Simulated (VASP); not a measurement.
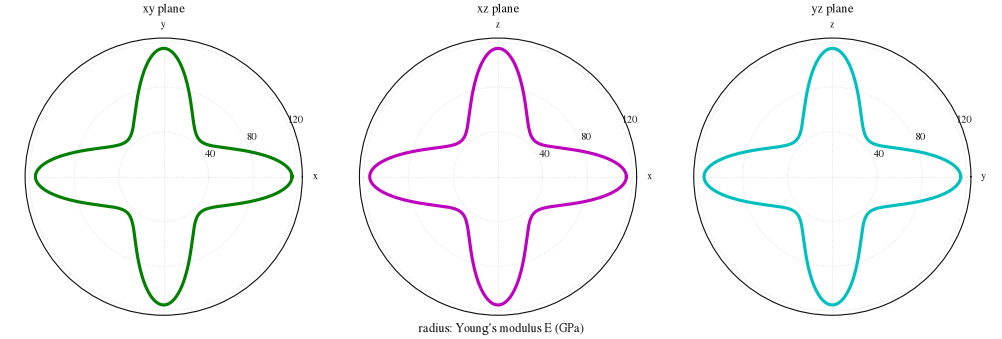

The plot gives the computed Young's modulus as a function of direction in the xy, xz and yz planes.

How it was computed, with VASP 6.6.1: plane-wave DFT, no spin polarisation; elastic constants in Voigt order on the axes of the given cell. Level: PBE.

For which of these solids was it computed?
A. SnTe, Fm-3m (No. 225), 32.9 Å³/atom
B. Cu₃N, Pm-3m (No. 221), 14.1 Å³/atom
C. CdS, P6_3mc (No. 186), 26.2 Å³/atom

A, SnTe: E along x, y, z: 115, 115, 115 GPa. The others give: Cu₃N, E along x, y, z: 217, 217, 217 GPa; CdS, E along x, y, z: 48.6, 48.6, 63.3 GPa.

For SnTe, limits of the calculation: imaginary modes.

Run times: 3 timed runs behind this (PBE elastic-constant) needed 12 to 90 min of wall time each, on 1 to 2 MPI ranks of Intel Xeon 6975P-C (Granite Rapids) or Intel Xeon Platinum 8375C (Ice Lake). Shared hosts.
